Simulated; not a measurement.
Li8HfO6

Input file:

```
crystal:
  lattice:
    - [2.7157307814, 1.5679278977, 5.09572171]
    - [-2.7157307814, 1.5679278977, 5.09572171]
    - [0.0, -3.1358557954, 5.09572171]
  atoms:
    - { symbol: Li, position: [0.50384526, 0.2344597, 0.89691245] }
    - { symbol: Li, position: [0.7655403, 0.10308755, 0.49615474] }
    - { symbol: Li, position: [0.10308755, 0.49615474, 0.7655403] }
    - { symbol: Li, position: [0.65552003, 0.65552003, 0.65552003] }
    - { symbol: Li, position: [0.34447997, 0.34447997, 0.34447997] }
    - { symbol: Li, position: [0.89691245, 0.50384526, 0.2344597] }
    - { symbol: Li, position: [0.2344597, 0.89691245, 0.50384526] }
    - { symbol: Li, position: [0.49615474, 0.7655403, 0.10308755] }
    - { symbol: Hf, position: [0.0, 0.0, 0.0] }
    - { symbol: O, position: [0.38564419, 0.09237896, 0.76513907] }
    - { symbol: O, position: [0.90762104, 0.23486093, 0.61435581] }
    - { symbol: O, position: [0.23486093, 0.61435581, 0.90762104] }
    - { symbol: O, position: [0.76513907, 0.38564419, 0.09237896] }
    - { symbol: O, position: [0.09237896, 0.76513907, 0.38564419] }
    - { symbol: O, position: [0.61435581, 0.90762104, 0.23486093] }
kpoints:
  mp_grid: { grid: [5, 5, 5] }
scf:
  occupations: { method: fermi_dirac, width: 0.02 }
hamiltonian:
  xc: r2scan
  pseudopotentials: { kind: paw }
output:
  forces: true
  stress: true
  populations: true
  efg:
    quadrupole_moments_barn: { Li: -0.0401, Hf: 3.365, O: -0.02558 }
    contact_densities: true
  write_density: true
  write_potential: true
  elf: true
  volumetric_format: npy
```

Run with:

```sh
dft run input.yaml --threads 1 --pin off --max-ram 2560MiB --backend cpu --events-out ev --progress --plain --runs-dir out
```

Below, planes, directions and counts refer to the conventional cell (a = 5.43 Å, b = 5.43 Å, c = 15.29 Å, α = 90.00°, β = 90.00°, γ = 120.00°).

Space group R-3; a structure from a database of computed crystals, not necessarily the ambient phase.

Level of theory: DFT, r2SCAN, plane-wave PAW, default files, scalar-relativistic.

In a PAW calculation such maps are meaningful between the atoms, not at the nuclei.

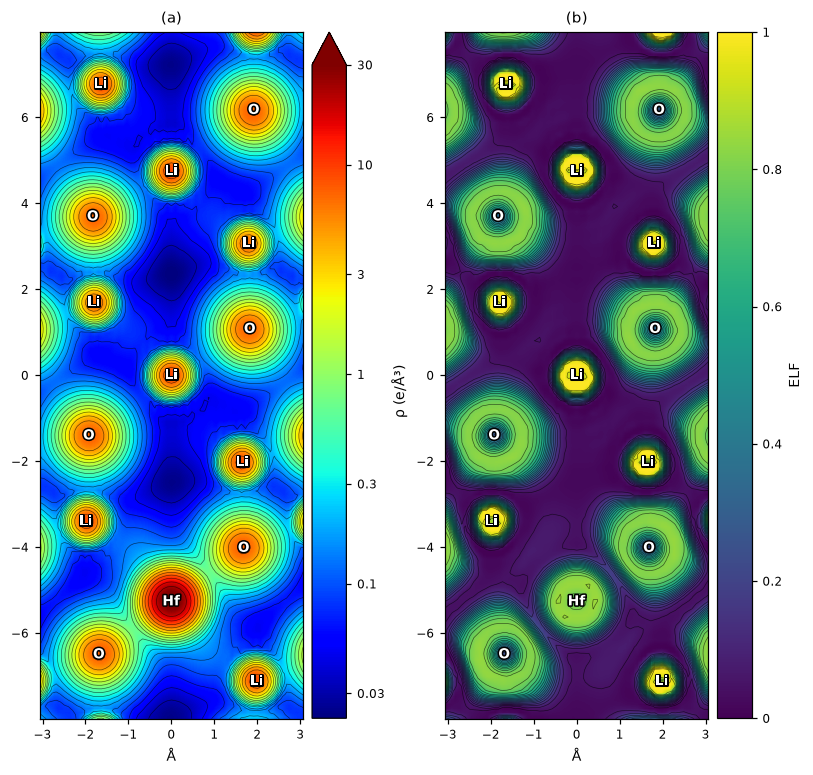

Figure 1. (a) valence pseudo-density; (b) ELF on the (100) plane of the conventional cell.

### Describe what can be read from this map.

Atoms in the plane: Li, Hf and O.
Hf–O (2.09 Å): the density is about 0.75 e/Å³ at the midpoint; the ELF peaks at about 0.80 in the valence shell of O, 0.6 Å from its nucleus, and drops to about 0.15 between the two atoms (no localised pair shows between them).
Li–O (2.00 Å): the density is about 0.36 e/Å³ at the midpoint; the ELF peaks at about 0.85 in the valence shell of O, 0.6 Å from its nucleus, and falls to about 0 next to Li (a closed-shell, largely ionic contact).
Li–O (2.12 Å): ρ at the midpoint is about 0.27 e/Å³; the ELF peaks at about 0.85 in the valence shell of O, 0.6 Å from its nucleus, and falls to about 0 next to Li: a largely ionic contact.
Between the atoms the lowest density in this plane is 0.02 e/Å³.
The features right at Li and Hf lie inside the PAW spheres, where the map follows smoothed inner orbitals and isn't to be read closely.

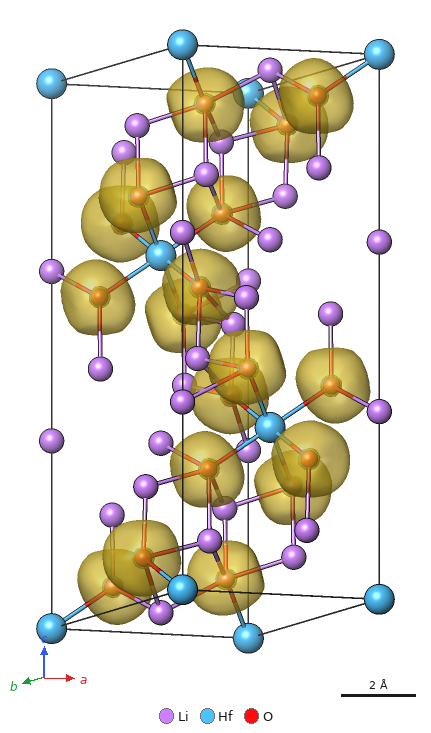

Figure 2. Isosurface of the ELF at 0.6 (yellow), seen at an oblique angle. Core shells and regions of very low density are left out. Sticks mark near contacts.

### Describe the localisation domains.

The ELF exceeds this value in 18 regions wrapped around O (the valence shell of each), counted in one cell of 45 atoms. Any copies at cell faces, edges or corners count once. Along the contacts the grid gives the following. Li–O (1.87 Å): the ELF peaks at about 0.85 in the valence shell of O, 0.6 Å from its nucleus, and falls to about 0.05 next to Li; an ionic contact with no shared pair.

### Metal or insulator at this level of theory?

It is gapped, with a Kohn–Sham gap of 6.1 eV on the k-point mesh, an upper bound to the gap of this method.

Run time: the run behind this (15 atoms in its input) took 30 s (wall time) on one thread of Arm Neoverse V2. The host was shared with other jobs. The program was a development build.
